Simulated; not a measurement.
```cif
data_structure
_symmetry_space_group_name_H-M 'P 1'
_symmetry_Int_Tables_number 1
_cell_length_a 6.9359
_cell_length_b 7.9242
_cell_length_c 5.2654
_cell_angle_alpha 90.000
_cell_angle_beta 101.600
_cell_angle_gamma 90.000
_cell_volume 283.49
loop_
_atom_site_label
_atom_site_type_symbol
_atom_site_fract_x
_atom_site_fract_y
_atom_site_fract_z
_atom_site_occupancy
Si1 Si 0.10679 0.60912 0.78699 1
Si2 Si 0.60679 0.10912 0.78699 1
Si3 Si 0.39297 0.10888 0.21301 1
Si4 Si 0.89297 0.60888 0.21301 1
Si5 Si 0.49972 0.78285 0.00021 1
Si6 Si 0.99972 0.28285 0.00021 1
O1 O 0.40342 0.90586 0.18573 1
O2 O 0.90342 0.40586 0.18573 1
O3 O 0.09568 0.40625 0.81496 1
O4 O 0.59568 0.90625 0.81496 1
O5 O 0.00002 0.69745 0.00022 1
O6 O 0.50002 0.19745 0.00022 1
O7 O 0.33408 0.66347 0.83501 1
O8 O 0.83408 0.16347 0.83501 1
O9 O 0.00007 0.66401 0.49986 1
O10 O 0.50007 0.16401 0.49986 1
O11 O 0.16571 0.16340 0.16456 1
O12 O 0.66571 0.66340 0.16456 1
```

Space group C2 (the run itself found P1); a cell that goes back to a database of computed crystals (as listed there, or changed since), not necessarily the ambient phase.

Computed with DFT LDA, scalar-relativistic, plane waves, PAW.

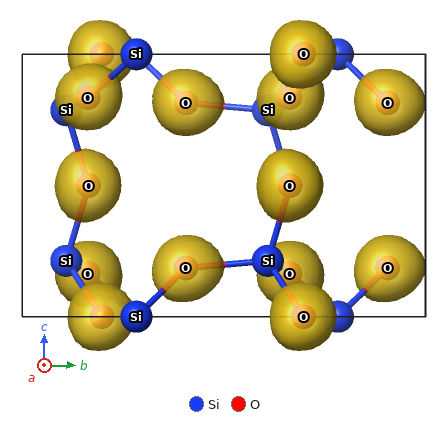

SiO₂. Isosurface of the valence pseudo-density at 1.5 e/Å³ (yellow), seen along the a axis. Sticks mark near contacts.

Q: How is the density connected at this value?

A: At this value the density breaks into separate islands; it holds about 50 % of the electrons treated as valence. It bridges none of the near contacts. It is pinched off along the sampled Si–O (1.60 Å) contacts. On the grid the lowest density along these lines, outside the cores, is 1.1 e/Å³ (Si–O, 1.60 Å).

Q: Metal or insulator at this level of theory?

A: It is gapped, with a Kohn–Sham gap of 5.6 eV at the computed k-points (the band edges may lie off the mesh, which would make the gap smaller).

Timing: the LDA single point behind this (9 atoms in its input) took 25 s of wall time on 2 threads of Intel Xeon Platinum 8259CL (Skylake/Cascade Lake), with a peak memory of 0.68 GiB. Command: `dft run input.yaml --threads 2 --pin off --max-ram 5120MiB --backend cpu --events-out ev --progress --plain --runs-dir out`. The host was shared, so the time is rough. The program was a development build.
